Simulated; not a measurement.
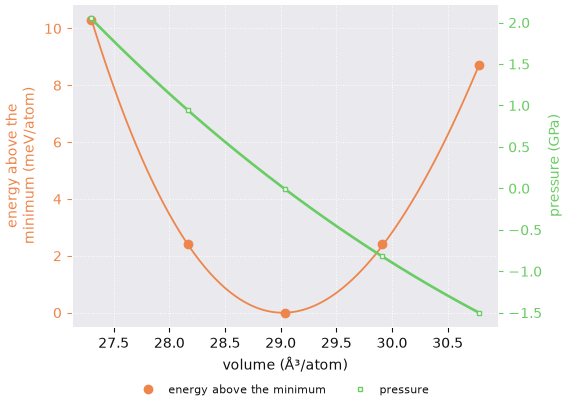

**Figure.** Energy above the minimum and pressure against volume for NaBi, space group P4/mmm (No. 123).

A third-order Birch–Murnaghan fit gives V0 = 29.02 Å³/atom, B0 = 29.1 GPa and B′ = 4.4. The energy above the minimum is 10.3 meV/atom at volume 27.297 Å³/atom and 8.7 meV/atom at 30.782 Å³/atom; the lowest computed point is at volume 29.040 Å³/atom (0.0 meV/atom). The pressure falls from 2.05 GPa at volume 27.297 Å³/atom to −1.50 GPa at 30.782 Å³/atom, and changes sign near 29.03 Å³/atom. The solid is metallic at every point.

How it was computed, with an electronic-structure code: third-order Birch-Murnaghan fit to density functional energies at scaled volumes of the given relaxed cell, shape and atoms relaxed at each volume (as far as symmetry leaves them free); energies count from the fitted minimum; plane waves with PAW datasets, Γ-centred k mesh. Level: PBE, no spin polarisation.

- wave cutoff: 420 eV
- k mesh: 12×12×10
- occupations: Gaussian
- smearing width: 0.1 eV

Cell as given: a = 3.424 Å, b = 3.424 Å, c = 4.955 Å, α = 90.00°, β = 90.00°, γ = 90.00°; 2 atoms.

Wall time of the runs with 2 atoms in the input, where recorded: PBE fixed-volume relaxation (4 runs), 20 to 25 s each; PBE cell relaxation, 48 s. They ran on one thread (processor not recorded). This isn't a like-for-like benchmark. The program was a development build.
